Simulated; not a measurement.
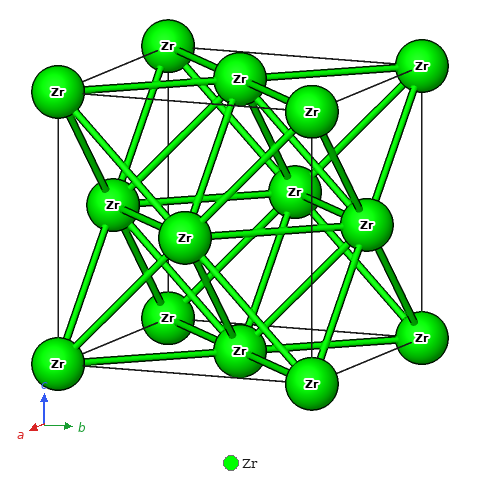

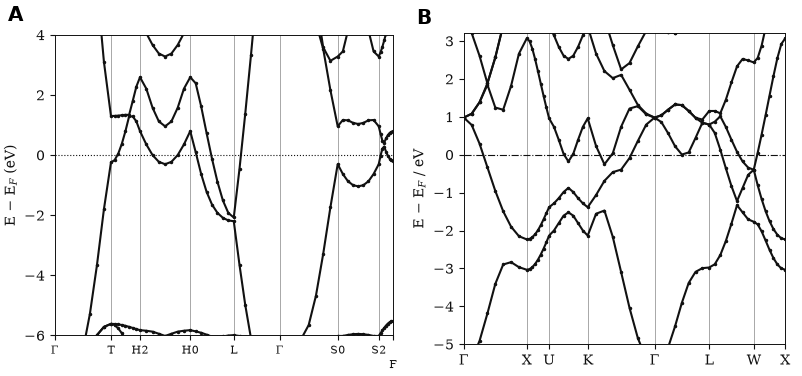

The first picture shows a structure, the second two computed band structures of different materials (energies from the Fermi level, put mid-gap where there is a gap). The structure was calculated with DFT, PBE, PAW with the program's default frozen-core files, scalar-relativistic, no spin polarisation.

Q: Which plot belongs to the structure shown?

A: B. The structure is Zr, space group Fm-3m, 1 atom in the cell, and the calculation gives a metal. The other plot: A is Hg, space group R-3m (No. 166), 1 atom in the cell (PBE, metal).

Timing: of two timed runs behind this, the shorter took 6.1 s of wall time and the longer 55 s, on one thread (processor not recorded). The program was a development build.
